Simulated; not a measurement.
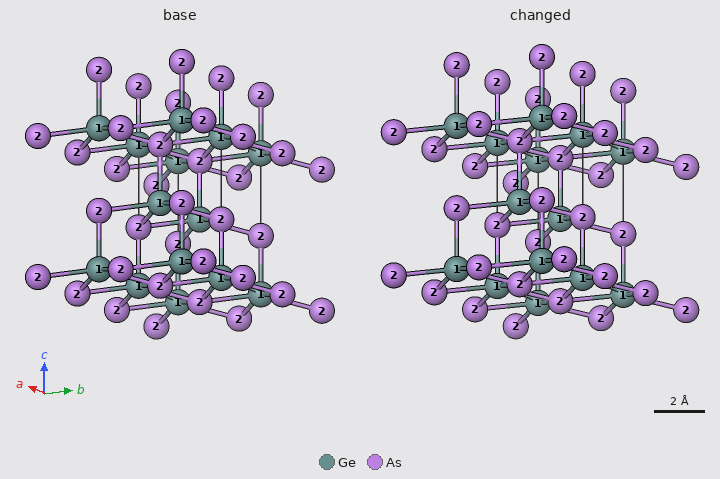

Left: a symmetric starting cell of GeAs. Right: the same structure after one change, at the same scale. A ball-and-stick model of the conventional cell (2 times the calculation's cell), repeated 2 × 1 × 1 with one cell outlined, seen from a free direction. Lengths and directions refer to the drawn axes.

Theory: DFT PBEsol, scalar-relativistic, plane waves, PAW. Set-up: plane-wave cutoff 420 eV; k-point mesh 16 × 16 × 16; occupations gaussian; smearing width 0.1 eV; no spin polarisation.

What distinguishes the right structure from the left one?

Answer. The cell is strained by +1.5 % along c and +3.0 % across it (volume +7.6 %) and atoms are displaced by 0.03 Å relative to the cell: As2 0.03 Å along +c, Ge1 0.03 Å along −c. No relaxation follows. The starting cell wasn't computed here and needn't be at equilibrium, so pressure and forces aren't due to the change alone.

What does the change do?

Answer. The pressure is −5.5 GPa (not all of it need come from the change, since the unchanged cell can be under pressure at this level too). The principal stresses (compression positive) are −1.5 GPa along c and −7.6 GPa across it. The largest forces, 0.05 eV/Å, act on Ge1 and As2. Near-neighbour distances before and after: As–Ge 2.414 → 2.511 Å, As–Ge 2.674 → 2.742 Å. The space group stays I4mm (No. 107).

Timing: the PBEsol single point behind this (2 atoms in its input) took 57 s of wall time on one thread (processor not recorded). Command: `dft run input.yaml --threads 1 --pin off --max-ram 1331MiB --backend cpu --events-out ev --progress --plain --runs-dir out`. The program was a development build.
